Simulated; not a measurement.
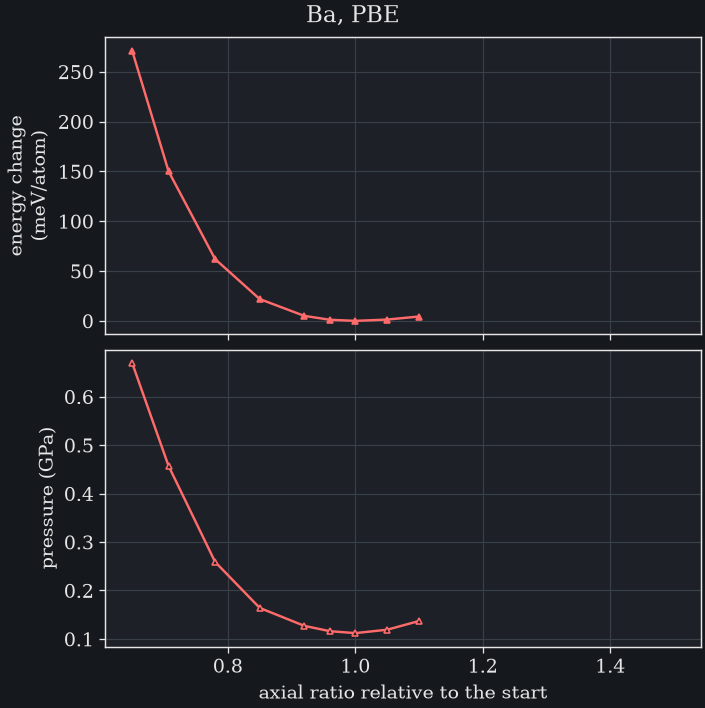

The figure shows the energy change and pressure against relative axial ratio for Ba, space group Im-3m (No. 229).

Structure:
```xyz
1
Lattice="-2.5000 2.5000 2.5000 2.5000 -2.5000 2.5000 2.5000 2.5000 -2.5000" Properties=species:S:1:pos:R:3 pbc="T T T"
Ba    0.0000    0.0000    0.0000
```

How it was computed, with an electronic-structure code: deformation of a crystal at fixed volume, lengths along the axis scaled against those across it, fractional coordinates fixed, by plane-wave density functional theory with PAW datasets, free energies less that of the undisturbed cell, pressure positive in compression; scalar-relativistic. Level: PBE, no spin polarisation.

wave cutoff 420 eV; k mesh 16×16×16; occupations Gaussian; smearing width 0.15 eV; k shift (0, 0, 0) (mesh steps); start as given; path tetragonal; axis direction (0, 0, 1) (Cartesian unit vector).

The points at relative axial ratio 1.200, 1.300, 1.414 and 1.500 are left out of the plot. What values does the calculation give there?

```json
{"axial ratio relative to the start": "1.200", "energy change (meV/atom)": "12", "pressure (GPa)": "0.190"}
{"axial ratio relative to the start": "1.300", "energy change (meV/atom)": "16", "pressure (GPa)": "0.209"}
{"axial ratio relative to the start": "1.414", "energy change (meV/atom)": "16", "pressure (GPa)": "0.207"}
{"axial ratio relative to the start": "1.500", "energy change (meV/atom)": "17", "pressure (GPa)": "0.209"}
```

Note: reference crystal is not relaxed.

Run times: 13 of the runs behind this (PBE single point) needed 4.2 to 15 s of wall time each (median 11 s), on one thread of Arm Neoverse V2. Launch command: `dft run input.yaml --threads 1 --pin off --max-ram 2560MiB --backend cpu --events-out ev --progress --plain --runs-dir out`. The hosts were shared with other jobs. The program was a development build.
